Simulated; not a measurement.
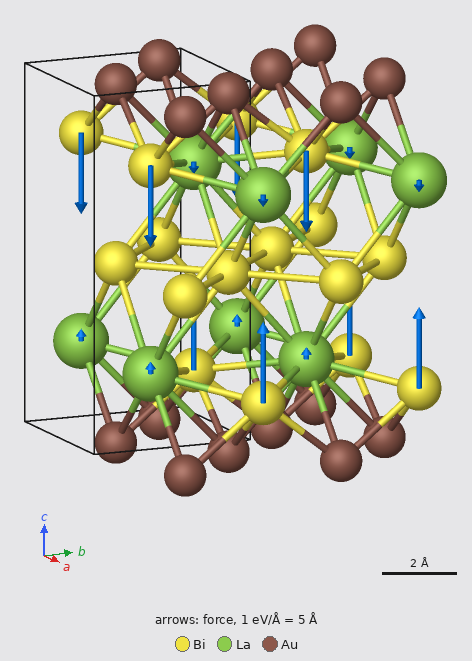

Starting geometry of a crystal of LaBi$_{2}$Au (set up in P4/nmm) with the computed forces as blue arrows. The picture is a ball-and-stick view of the cell of the calculation, repeated 2 × 2 × 1 with one cell outlined, seen slightly off an axis.

The start goes back to a measured structure.

All numbers below come from DFT, PAW plane waves, PBE.

Input file:
```yaml
crystal:
  lattice:
    - [4.61957, 0.0, 0.0]
    - [0.0, 4.61957, 0.0]
    - [0.0, 0.0, 9.928628]
  atoms:
    - { symbol: Bi, position: [0.25, 0.25, 0.818] }
    - { symbol: Bi, position: [0.75, 0.75, 0.182] }
    - { symbol: La, position: [0.75, 0.75, 0.7622] }
    - { symbol: La, position: [0.25, 0.25, 0.2378] }
    - { symbol: Bi, position: [0.75, 0.25, 0.5] }
    - { symbol: Bi, position: [0.25, 0.75, 0.5] }
    - { symbol: Au, position: [0.75, 0.25, 0.0] }
    - { symbol: Au, position: [0.25, 0.75, 0.0] }
  symmetry: { tolerance: 0.0003 }
kpoints:
  mp_grid: { grid: [7, 7, 4], shift: [0, 0, 0] }
magnetization:
  spin_polarized: false
scf:
  occupations: { method: fermi_dirac }
  lower_state_search: "off"
hamiltonian:
  pseudopotentials: { kind: paw }
  xc: pbe
basis:
  ecutwfc: 420
  fft_grid_basis: typed
relax:
  max_steps: 40
  cell: { p_target: 0.0 }
  f_tol: 0.03
output:
  forces: true
  stress: true
  eigenvalues: true
  bader: true
  populations: true
  elf: true
  write_potential: true
  volumetric_format: npy
  dos:
    e_range: [-12, 8]
    de: 0.05
    projected: { site_lists: { Au: [Au], Bi: [Bi], La: [La] } }
checkpoint:
  read: saved_state
```

Run as
```bash
dft run input.yaml --threads 2 --pin off --max-ram 3584MiB --backend cpu --events-out ev --progress --plain --runs-dir out
```

**What follows when this structure is relaxed?**

It isn't relaxed: the largest force vector, on Bi atoms, is 0.45 eV/Å. The final displacements follow the starting forces only in part (cosine between the two patterns 0.51). The largest moves relative to the cell, 0.057 Å, are those of La3 and La4. La4 goes along −c. By element the largest moves are La 0.057 Å, Bi 0.046 Å. Au stays in place. The volume changes by +7.5 %, with a = b 4.620 → 4.763 Å (+3.1 %), c 9.929 → 10.038 Å (+1.1 %). Near-neighbour distances that change, for instance: La3–Bi5 3.480 → 3.592 Å, Bi5–Bi6 3.267 → 3.368 Å, Bi1–Au7 2.933 → 3.030 Å, Bi1–La3 3.313 → 3.398 Å. The space group stays P4/nmm (No. 129). Over 5 accepted moves (6 points after the start) the energy falls by 34.3 meV per atom. Largest force component: 0.45 eV/Å at the start, 0.0038 eV/Å at the end. Pressure: 5.57 GPa at the start and −0.01 GPa at the end. The SCF was repeated once at an unchanged geometry on a basis and grid sized afresh for the cell, which shifted the energy by 0.3 meV per atom at most.

Run time: the run behind this (8 atoms in its input) took 5.6 min of wall time on 2 threads of AMD EPYC 7571. The host was shared with other jobs. The program was a development build.
